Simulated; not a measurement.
## Geometry relaxation of Ge$_{2}$H (part 1 of 2)

- system: Ge$_{2}$H (slab, 24 atoms in the cell)
- method: DFT PBE+D3(BJ), scalar-relativistic, plane waves, PAW, no spin polarisation

The structure derives from an entry of the Crystallography Open Database. The input holds or restrains some coordinates. It belongs to a series of runs on one base structure; here: clean slab, lower planes held.

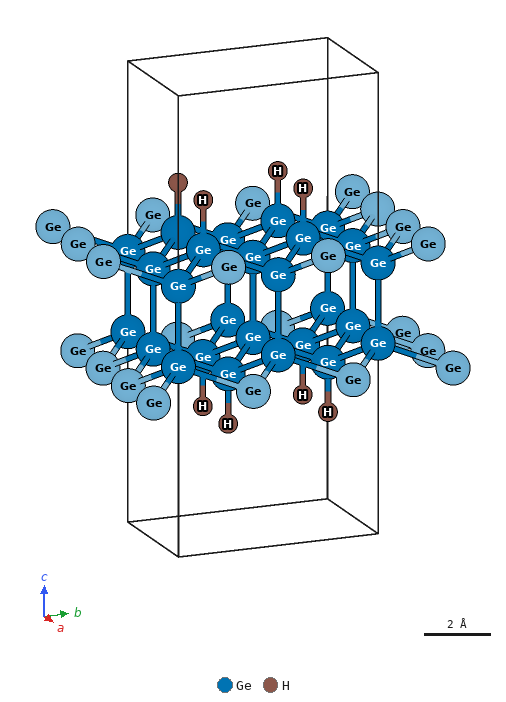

Fig. 1: The input geometry (ball-and-stick view of the cell of the calculation, with the vacuum cut short, seen slightly off an axis; neighbours outside the cell are drawn fainter). An atom can appear more than once, as a periodic image. Near neighbours in the periodic cell (some may lie outside the picture): Ge has 3 Ge at 2.47 Å and 1 H at 1.53 Å; Ge has 4 Ge at 2.47 Å; H has 1 Ge at 1.53 Å.

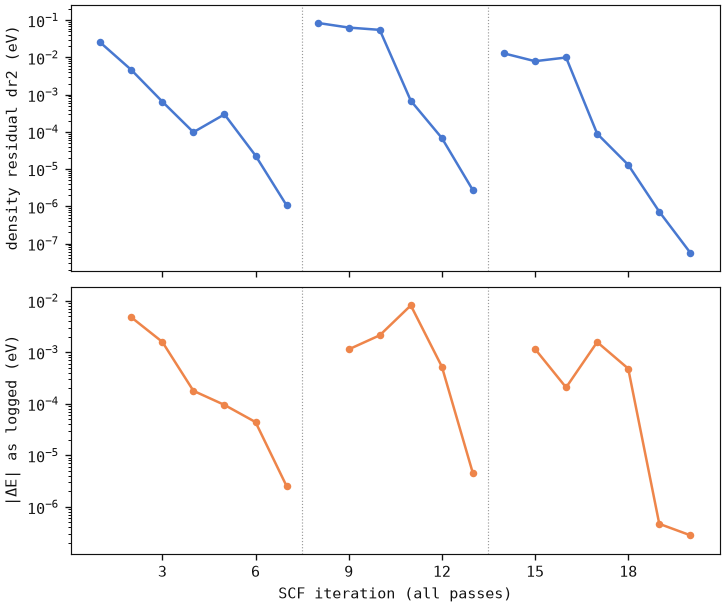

Fig. 2: Convergence of the self-consistent field: density residual dr2 and size of the energy change against the SCF iteration. The dotted lines part the SCF passes of the relaxation: geometry steps, rejected trials and re-solves on a re-selected basis. The passes take 7, 6 and 7 iterations.

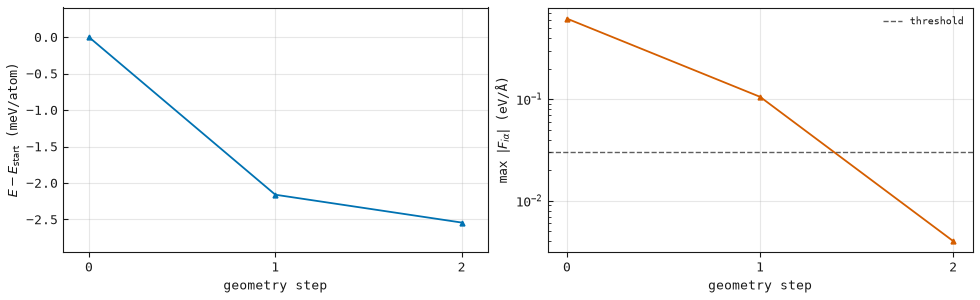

Fig. 3: Progress of the restrained relaxation, step by step (the first geometry is step 0 here and step 1 in the log).

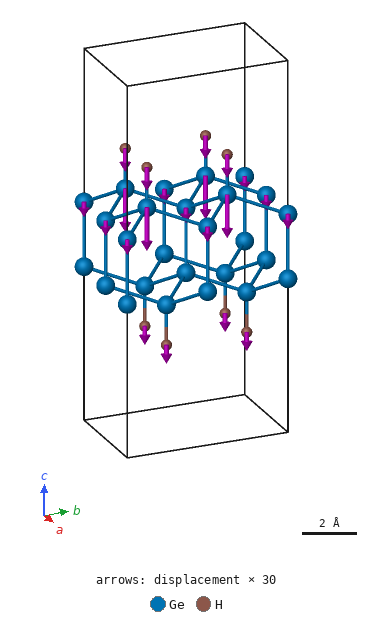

Fig. 4: The starting structure with the displacements as pink arrows, magnified 30 times (ball-and-stick view of the cell of the calculation, with the vacuum cut short, seen slightly off an axis). The energy falls by 2.5 meV per atom in 2 geometry steps. The largest force component left free by the constraints goes from 0.62 to 0.004 eV/Å. The largest moves, 0.055 Å, are those of Ge13, Ge14, Ge15 and Ge16. By element the largest moves are Ge 0.055 Å, H 0.030 Å. The cell doesn't change. Distances before and after: Ge13–H21 1.530 → 1.555 Å, Ge1–H17 1.530 → 1.554 Å, Ge5–Ge11 2.468 → 2.448 Å, Ge10–Ge13 2.468 → 2.456 Å. (Atoms are counted from 1 in the order of the input.)

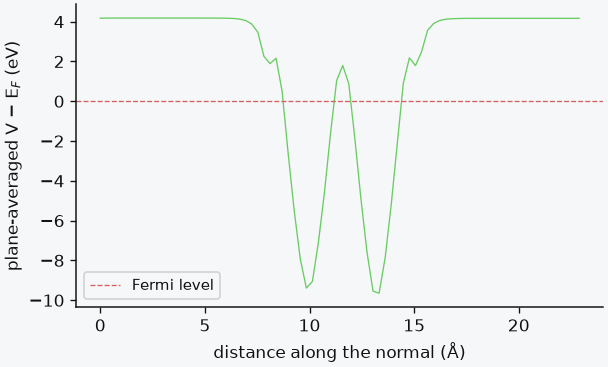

Fig. 5: Plane average of the electrostatic potential energy of an electron across the cell, from the Fermi level. The vacuum level lies 4.17 eV above the Fermi level.

The input and output of the run follow.

**Input**
```yaml
crystal:
  lattice:
    - [8.0601468066, 0.0, 0.0]
    - [-4.0300734033, 6.9802918927, 0.0]
    - [0.0, 0.0, 23.1731764433]
  atoms:
    - { symbol: Ge, position: [0.6666666667, 0.3333333333, 0.4112513459] }
    - { symbol: Ge, position: [0.6666666667, 0.8333333333, 0.4112513459] }
    - { symbol: Ge, position: [0.1666666667, 0.3333333333, 0.4112513459] }
    - { symbol: Ge, position: [0.1666666667, 0.8333333333, 0.4112513459] }
    - { symbol: Ge, position: [0.5, 0.5, 0.4467508075] }
    - { symbol: Ge, position: [0.5, 0.0, 0.4467508075] }
    - { symbol: Ge, position: [0.0, 0.5, 0.4467508075] }
    - { symbol: Ge, position: [0.0, 0.0, 0.4467508075] }
    - { symbol: Ge, position: [0.0, 0.5, 0.5532491925] }
    - { symbol: Ge, position: [0.0, 0.0, 0.5532491925] }
    - { symbol: Ge, position: [0.5, 0.5, 0.5532491925] }
    - { symbol: Ge, position: [0.5, 0.0, 0.5532491925] }
    - { symbol: Ge, position: [0.8333333333, 0.6666666667, 0.5887486541] }
    - { symbol: Ge, position: [0.8333333333, 0.1666666667, 0.5887486541] }
    - { symbol: Ge, position: [0.3333333333, 0.6666666667, 0.5887486541] }
    - { symbol: Ge, position: [0.3333333333, 0.1666666667, 0.5887486541] }
    - { symbol: H, position: [0.6666666667, 0.3333333333, 0.3452267331] }
    - { symbol: H, position: [0.6666666667, 0.8333333333, 0.3452267331] }
    - { symbol: H, position: [0.1666666667, 0.3333333333, 0.3452267331] }
    - { symbol: H, position: [0.1666666667, 0.8333333333, 0.3452267331] }
    - { symbol: H, position: [0.8333333333, 0.6666666667, 0.6547732669] }
    - { symbol: H, position: [0.8333333333, 0.1666666667, 0.6547732669] }
    - { symbol: H, position: [0.3333333333, 0.6666666667, 0.6547732669] }
    - { symbol: H, position: [0.3333333333, 0.1666666667, 0.6547732669] }
basis:
  ecutwfc: 420
kpoints:
  mp_grid: { grid: [3, 3, 1] }
hamiltonian:
  xc: pbe
  dispersion: d3bj
scf:
  occupations: { method: gaussian, width: 0.1 }
output:
  forces: true
  eigenvalues: true
relax:
  adjacent_minimum: "off"
  f_tol: 0.03
  max_steps: 70
  constraints: [{ sites: [0, 1, 2, 3, 4, 5, 6, 7] }]
efield:
  axis: 3
  dipole_correction: true
  ramp_width: 0.04
```

Launch command:
```bash
dft run input.yaml --threads 8 --pin off --max-ram 20480MiB --backend cpu --events-out ev --progress --plain --runs-dir out
```

**What the program printed**
```
Engine: dft, aarch64-unknown-linux-gnu
Pseudopotentials: kind: paw
Pseudopotential: Ge, paw, valence charge 14, recommended cutoff 420 eV (normal), Ge.paw
Pseudopotential: H, paw, valence charge 1, recommended cutoff 420 eV (normal), H.paw
Functional definition: PBE
  parameter kappa = 0.804
  parameter beta = 0.06672455060314922
  exchange = pbe_x(kappa = kappa, mu = beta*pi^2/3)
  correlation = pbe_c(beta = beta)
Crystal: 24 atoms, lattice volume = 1303.773 Å³
Basis set: ecut = 420 eV, 25511 PW (Γ), exchange–correlation on 108×108×320 points (8 copies of the dense FFT grid, shifted against one another)
Bands: 140, of which v1, the nominal top of the filled ones, is band 116 counted from 1 (115 counted from 0)
Symmetry: 24 space group operations
k-points: 3 of 9 (time reversal used)
Non-local potential: Ge, projectors of the file, l = 0: 2, l = 1: 2, l = 2: 3, l = 3: 1
Non-local potential: H, projectors of the file, l = 0: 2, l = 1: 1
PAW form: soft (Blöchl's): semilocal exchange-correlation on the pseudo side does not see the compensation charge
PAW one-centre angular grid: Ge, 590 points (default); XC on 64 Gauss nodes
PAW one-centre angular grid: H, 110 points (default); XC on 64 Gauss nodes
Initial density: superposition of atomic densities (neutral atoms: chi_scale 0, normalization atom), corrected by the library's trained network
Initial wavefunctions: pseudopotential atomic-orbital guess
Functional: x = pbe(κ = 0.804, μ = 0.2195149727645171), c = pbe(β = 0.06672455060314922)
SCF iter   1: F=—  HF=-68848.087874 eV  |F-HF|=—  |Δ(HF+E_count)|=         —  Δρ=1.06e-3  dr2=2.54e-2  ethr=1.77e-3  p=0.000 e·Å  D=1.26e-14 V/Å  ΔV_dip=-0.00 eV  dr2_dipole=2.36e-8  V_vac-E_F(+/−)=4.27/4.27 eV  ⟨swp⟩=6.3  Hψ=1575  notcnv=0  defer=2
efield: sawtooth ramp at fractional position 0.9800 (placed from the atoms, in the widest stretch of the axis that holds none; the zero of the levels goes with the place), width 0.0400; the density the first Hamiltonian is built on has a dipole p = 0.000 e·Å; the dipole correction subtracts the counter field D = 1.26e-14 V/Å, which shifts the + side's vacuum level by -0.00 eV against the − side's; the planar-averaged density in the ramp window peaks in size at 2.2e-5 e/Å³
preconditioner: auto → Resta (q_TF=auto, 2.046 Å⁻¹)  ε∞=1.5  [insulator: Δε(μ)=0.748 eV  Ē_g=21.796 eV  σ=0.100 eV  W_gap=1.00  n_scr=188 (ndim 8)  ℏωp=15.7 eV  f_vac=0.652  D(μ)=0.00/eV (n_scr^D=0)  ε∞_Penn≈1.5  vacuum switching on, ρ_ref=3.4e-2 e/Å³]
SCF iter   2: F=—  HF=-68848.083096 eV  |F-HF|=—  |Δ(HF+E_count)|=   4.78e-3  Δρ=4.82e-4  dr2=4.65e-3  ethr=1.10e-5  p=-0.000 e·Å  D=-2.85e-5 V/Å  ΔV_dip=0.00 eV  dr2_dipole=1.97e-7  V_vac-E_F(+/−)=4.15/4.15 eV  ⟨swp⟩=2.0  Hψ=831  notcnv=0  defer=2
SCF iter   3: F=—  HF=-68848.084682 eV  |F-HF|=—  |Δ(HF+E_count)|=   1.59e-3  Δρ=2.13e-4  dr2=6.53e-4  ethr=2.01e-6  p=0.001 e·Å  D=9.50e-5 V/Å  ΔV_dip=-0.00 eV  dr2_dipole=2.17e-6  V_vac-E_F(+/−)=4.09/4.10 eV  ⟨swp⟩=2.0  Hψ=720  notcnv=0  defer=2
SCF iter   4: F=—  HF=-68848.084861 eV  |F-HF|=—  |Δ(HF+E_count)|=   1.79e-4  Δρ=7.34e-5  dr2=9.86e-5  ethr=2.81e-7  p=-0.001 e·Å  D=-1.71e-4 V/Å  ΔV_dip=0.00 eV  dr2_dipole=7.01e-6  V_vac-E_F(+/−)=4.07/4.06 eV  ⟨swp⟩=2.0  Hψ=720  notcnv=0  defer=2
SCF iter   5: F=—  HF=-68848.084956 eV  |F-HF|=—  |Δ(HF+E_count)|=   9.53e-5  Δρ=4.66e-5  dr2=2.97e-4  ethr=4.25e-8  p=0.004 e·Å  D=6.13e-4 V/Å  ΔV_dip=-0.01 eV  dr2_dipole=8.74e-5  V_vac-E_F(+/−)=4.06/4.07 eV  ⟨swp⟩=2.3  Hψ=721  notcnv=0  defer=2  recentre
SCF iter   6: F=—  HF=-68848.084912 eV  |F-HF|=—  |Δ(HF+E_count)|=   4.43e-5  Δρ=1.67e-5  dr2=2.32e-5  ethr=4.25e-8  p=-0.001 e·Å  D=-1.79e-4 V/Å  ΔV_dip=0.00 eV  dr2_dipole=7.36e-6  V_vac-E_F(+/−)=4.06/4.06 eV  ⟨swp⟩=2.0  Hψ=441  notcnv=0  defer=2
SCF iter   7: F=-68848.084912 eV  HF=-68848.084909 eV  |F-HF|=2.06e-6  |Δ(HF+E_count)|=   2.54e-6  Δρ=8.35e-6  dr2=1.07e-6  ethr=9.70e-9  p=0.000 e·Å  D=1.36e-5 V/Å  ΔV_dip=-0.00 eV  dr2_dipole=4.28e-8  V_vac-E_F(+/−)=4.06/4.06 eV  ⟨swp⟩=12.0  Hψ=1695  notcnv=0
SCF 1 converged in 7 iterations: F = -68848.084912 eV  dr2 = 1.07e-6
  greatest PAW one-centre occupation: 0.998 electrons in one spin orbital (limit 2), on the Ge atom at site 3 (counted from 0), in its partial waves of l = 2
relax step   1: F+E_penalty+E_count = -68848.08491154 eV  Δ(F+E_penalty+E_count) = +0.000e0 eV  max|allowed force component| = 6.213e-1 eV/Å  Δτ_max = 0.0000 Å  (7 SCF iters, dr2 threshold 2.25e-5 eV, accepted)
Initial density: handed on by an earlier stage of this run
Initial wavefunctions: those handed on with the density
iter 1 solved again at ethr=3.57e-5 eV; its pass at ethr=3.10e-3 eV (dr2=8.28e-2 eV) is discarded
SCF iter   1: F=—  HF=-68848.148690 eV  |F-HF|=—  |Δ(HF+E_count)|=         —  Δρ=3.21e-3  dr2=8.49e-2  ethr=3.57e-5  p=0.000 e·Å  D=1.49e-5 V/Å  ΔV_dip=-0.00 eV  dr2_dipole=5.80e-3  V_vac-E_F(+/−)=4.14/4.14 eV  ⟨swp⟩=2.0  Hψ=1237  notcnv=0  defer=45
efield: sawtooth ramp at fractional position 0.9800 (handed on by an earlier solve), width 0.0400; the density the first Hamiltonian is built on has a dipole p = 0.000 e·Å; the dipole correction subtracts the counter field D = 1.49e-5 V/Å, which shifts the + side's vacuum level by -0.00 eV against the − side's; the planar-averaged density in the ramp window peaks in size at 1.3e-5 e/Å³
preconditioner: auto → Resta (q_TF=auto, 2.046 Å⁻¹)  ε∞=1.5  [insulator: Δε(μ)=0.665 eV  Ē_g=21.825 eV  σ=0.100 eV  W_gap=1.00  n_scr=188 (ndim 8)  ℏωp=15.7 eV  f_vac=0.653  D(μ)=0.00/eV (n_scr^D=0)  ε∞_Penn≈1.5  vacuum switching on, ρ_ref=3.5e-2 e/Å³]
SCF iter   2: F=—  HF=-68848.147553 eV  |F-HF|=—  |Δ(HF+E_count)|=   1.14e-3  Δρ=1.38e-3  dr2=6.37e-2  ethr=3.57e-5  p=0.101 e·Å  D=1.40e-2 V/Å  ΔV_dip=-0.32 eV  dr2_dipole=2.26e-2  V_vac-E_F(+/−)=4.00/4.32 eV  ⟨swp⟩=2.0  Hψ=455  notcnv=0  defer=45
SCF iter   3: F=—  HF=-68848.145414 eV  |F-HF|=—  |Δ(HF+E_count)|=   2.14e-3  Δρ=1.28e-3  dr2=5.52e-2  ethr=2.74e-5  p=-0.040 e·Å  D=-5.56e-3 V/Å  ΔV_dip=0.13 eV  dr2_dipole=1.73e-2  V_vac-E_F(+/−)=4.24/4.11 eV  ⟨swp⟩=2.3  Hψ=480  notcnv=0  defer=45
SCF iter   4: F=—  HF=-68848.137282 eV  |F-HF|=—  |Δ(HF+E_count)|=   8.13e-3  Δρ=2.22e-4  dr2=6.89e-4  ethr=2.38e-5  p=0.017 e·Å  D=2.38e-3 V/Å  ΔV_dip=-0.06 eV  dr2_dipole=3.00e-5  V_vac-E_F(+/−)=4.19/4.24 eV  ⟨swp⟩=2.0  Hψ=421  notcnv=0  defer=45
SCF iter   5: F=—  HF=-68848.136756 eV  |F-HF|=—  |Δ(HF+E_count)|=   5.27e-4  Δρ=7.62e-5  dr2=6.87e-5  ethr=2.97e-7  p=0.012 e·Å  D=1.68e-3 V/Å  ΔV_dip=-0.04 eV  dr2_dipole=3.66e-7  V_vac-E_F(+/−)=4.19/4.23 eV  ⟨swp⟩=2.0  Hψ=499  notcnv=0  defer=45
SCF iter   6: F=-68848.136761 eV  HF=-68848.136760 eV  |F-HF|=1.00e-6  |Δ(HF+E_count)|=   4.48e-6  Δρ=1.72e-5  dr2=2.72e-6  ethr=1.04e-8  p=0.010 e·Å  D=1.35e-3 V/Å  ΔV_dip=-0.03 eV  dr2_dipole=1.28e-7  V_vac-E_F(+/−)=4.19/4.23 eV  ⟨swp⟩=11.0  Hψ=1761  notcnv=0
SCF 2 converged in 6 iterations: F = -68848.136761 eV  dr2 = 2.72e-6
  greatest PAW one-centre occupation: 0.998 electrons in one spin orbital (limit 2), on the Ge atom at site 15 (counted from 0), in its partial waves of l = 2
relax step   2: F+E_penalty+E_count = -68848.13676111 eV  Δ(F+E_penalty+E_count) = -5.185e-2 eV  max|allowed force component| = 1.055e-1 eV/Å  Δτ_max = 0.0806 Å  (6 SCF iters, dr2 threshold 2.41e-5 eV, accepted)
SCF iter   1: F=—  HF=-68848.148941 eV  |F-HF|=—  |Δ(HF+E_count)|=         —  Δρ=1.20e-3  dr2=1.29e-2  ethr=5.53e-5  p=0.010 e·Å  D=1.35e-3 V/Å  ΔV_dip=-0.03 eV  dr2_dipole=7.17e-4  V_vac-E_F(+/−)=4.16/4.19 eV  ⟨swp⟩=2.3  Hψ=644  notcnv=0  defer=45
efield: sawtooth ramp at fractional position 0.9800 (handed on by an earlier solve), width 0.0400; the density the first Hamiltonian is built on has a dipole p = 0.010 e·Å; the dipole correction subtracts the counter field D = 1.35e-3 V/Å, which shifts the + side's vacuum level by -0.03 eV against the − side's; the planar-averaged density in the ramp window peaks in size at 1.6e-5 e/Å³
preconditioner: auto → Resta (q_TF=auto, 2.046 Å⁻¹)  ε∞=1.5  [insulator: Δε(μ)=0.670 eV  Ē_g=21.808 eV  σ=0.100 eV  W_gap=1.00  n_scr=188 (ndim 8)  ℏωp=15.7 eV  f_vac=0.650  D(μ)=0.00/eV (n_scr^D=0)  ε∞_Penn≈1.5  vacuum switching on, ρ_ref=3.4e-2 e/Å³]
SCF iter   2: F=—  HF=-68848.147781 eV  |F-HF|=—  |Δ(HF+E_count)|=   1.16e-3  Δρ=5.20e-4  dr2=7.96e-3  ethr=5.56e-6  p=-0.026 e·Å  D=-3.61e-3 V/Å  ΔV_dip=0.08 eV  dr2_dipole=2.67e-3  V_vac-E_F(+/−)=4.23/4.15 eV  ⟨swp⟩=2.0  Hψ=554  notcnv=0  defer=45
SCF iter   3: F=—  HF=-68848.147989 eV  |F-HF|=—  |Δ(HF+E_count)|=   2.08e-4  Δρ=4.53e-4  dr2=1.00e-2  ethr=3.43e-6  p=0.029 e·Å  D=3.99e-3 V/Å  ΔV_dip=-0.09 eV  dr2_dipole=3.44e-3  V_vac-E_F(+/−)=4.14/4.23 eV  ⟨swp⟩=2.0  Hψ=436  notcnv=0  defer=45
SCF iter   4: F=—  HF=-68848.146406 eV  |F-HF|=—  |Δ(HF+E_count)|=   1.58e-3  Δρ=9.11e-5  dr2=8.97e-5  ethr=3.43e-6  p=0.001 e·Å  D=1.93e-4 V/Å  ΔV_dip=-0.00 eV  dr2_dipole=9.03e-6  V_vac-E_F(+/−)=4.18/4.18 eV  ⟨swp⟩=2.0  Hψ=434  notcnv=0  defer=45
SCF iter   5: F=—  HF=-68848.145923 eV  |F-HF|=—  |Δ(HF+E_count)|=   4.83e-4  Δρ=3.36e-5  dr2=1.31e-5  ethr=3.87e-8  p=0.004 e·Å  D=5.29e-4 V/Å  ΔV_dip=-0.01 eV  dr2_dipole=1.82e-8  V_vac-E_F(+/−)=4.17/4.18 eV  ⟨swp⟩=2.0  Hψ=494  notcnv=0  defer=45
SCF iter   6: F=—  HF=-68848.145922 eV  |F-HF|=—  |Δ(HF+E_count)|=   4.70e-7  Δρ=7.95e-6  dr2=7.23e-7  ethr=5.63e-9  p=0.005 e·Å  D=6.41e-4 V/Å  ΔV_dip=-0.01 eV  dr2_dipole=2.81e-9  V_vac-E_F(+/−)=4.17/4.18 eV  ⟨swp⟩=2.0  Hψ=480  notcnv=0  defer=45
SCF iter   7: F=-68848.145923 eV  HF=-68848.145922 eV  |F-HF|=1.24e-7  |Δ(HF+E_count)|=   2.82e-7  Δρ=2.56e-6  dr2=5.69e-8  ethr=4.31e-11  p=0.005 e·Å  D=6.71e-4 V/Å  ΔV_dip=-0.02 eV  dr2_dipole=1.75e-11  V_vac-E_F(+/−)=4.17/4.18 eV  ⟨swp⟩=10.0  Hψ=2068  notcnv=0
SCF 3 converged in 7 iterations: F = -68848.145923 eV  dr2 = 5.69e-8
relax step   3: F+E_penalty+E_count = -68848.14592251 eV  Δ(F+E_penalty+E_count) = -9.161e-3 eV  max|allowed force component| = 4.011e-3 eV/Å  Δτ_max = 0.0318 Å  (7 SCF iters, accepted)
SCF converged after 7 iterations
Free energy (F): -68848.145923 eV
Harris-Foulkes:  -68848.145922 eV  (|F-HF|=1.24e-7)
Internal energy: -68848.145922 eV  (E = F + TS)
E sigma→0 (E₀):  -68848.145922 eV
Entropy (-TS):   -0.000000 eV (-0.000 meV/atom)
Fermi energy:    -0.513285 eV
Dipole field:    D = 0.000673 V/Å  (p = 0.004851 e·Å, saw-weighted, corrected)
Work function:   Φ+ = 4.1676 eV   Φ− = 4.1832 eV
Levels:          The Fermi level and band energies are counted from a zero that moves with the ramp; work functions are not
```
